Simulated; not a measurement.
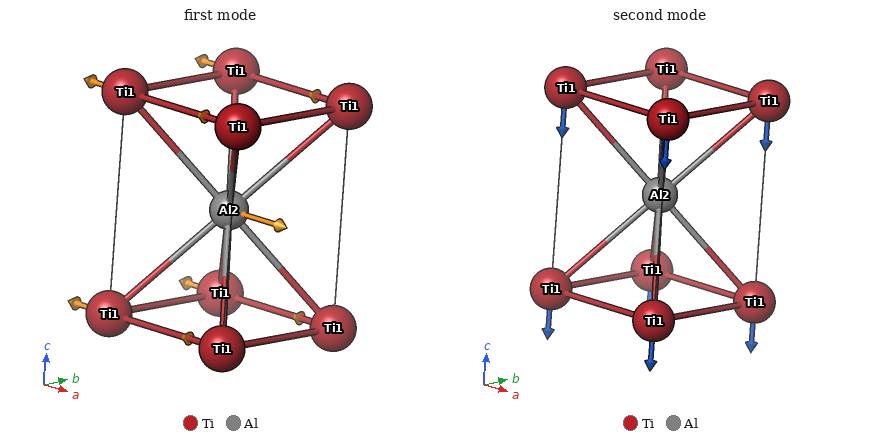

The system is TiAl (P4/mmm, No. 123; 2 atoms in the cell); the picture shows the reference structure; its two panels give the patterns of the first and the second mode as arrows. The energy is mapped over two normal modes frozen in (zone-centre modes of the 2-atom cell of this scan). First axis: amplitude of mode 4 (271 cm⁻¹), largest displacement. Second axis: amplitude of mode 6 (311 cm⁻¹), largest displacement. Nothing is relaxed (the cell and all other modes fixed). Grid: 7 × 7 points; 16 points were computed and 33 follow by symmetry. Points are written as (first, second). Energies: meV per cell, counted from the lowest grid point. Level of theory: DFT PBEsol, scalar-relativistic, plane waves, PAW. Settings: cutoff 520 eV, k-mesh 16×16×12 in the order of the run's cell vectors, gaussian smearing 0.15 eV, no spin polarisation.

Its coordinates:

```yaml
crystal:
  lattice:
    - [2.79474, 0.00000, 0.00000]
    - [0.00000, 2.79474, 0.00000]
    - [0.00000, 0.00000, 4.03837]
  atoms:
    - { symbol: Ti, position: [0.00000, 0.00000, 0.00000] }
    - { symbol: Al, position: [0.50000, 0.50000, 0.50000] }
```

Range: amplitude of mode 4 (271 cm⁻¹), largest displacement from −0.162 to 0.162 Å; amplitude of mode 6 (311 cm⁻¹), largest displacement from −0.141 to 0.141 Å.

**What will the energy surface look like?**

The lowest grid point is at (0.000 Å, 0.000 Å). It is the only kind of minimum in the scanned range. The highest grid point, (−0.162 Å, −0.141 Å), lies 318 meV above the lowest.

```tsv
second ↓, first →	−0.162	−0.108	−0.054	0.000	0.054	0.108	0.162
0.141	318	227	171	153	171	227	318
0.094	222	136	84	67	84	136	222
0.047	165	83	33	17	33	83	165
0.000	146	66	17	0	17	66	146
−0.047	165	83	33	17	33	83	165
−0.094	222	136	84	67	84	136	222
−0.141	318	227	171	153	171	227	318
```

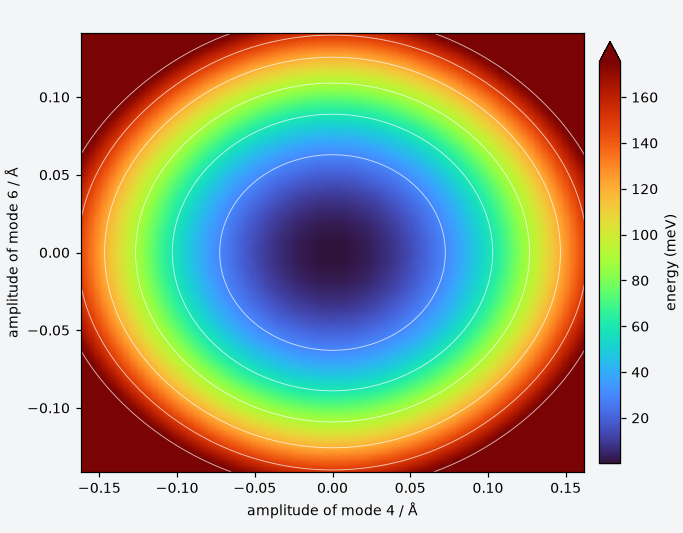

The picture shows a smooth colour map with a few white contour lines, one colour for all values above the top of the scale. Between grid points the surface is interpolated.

Time for the 16 points that were run: 17 min on 1 thread of Arm Neoverse N1, with other jobs on the host.

PAW datasets: the set soft_1.
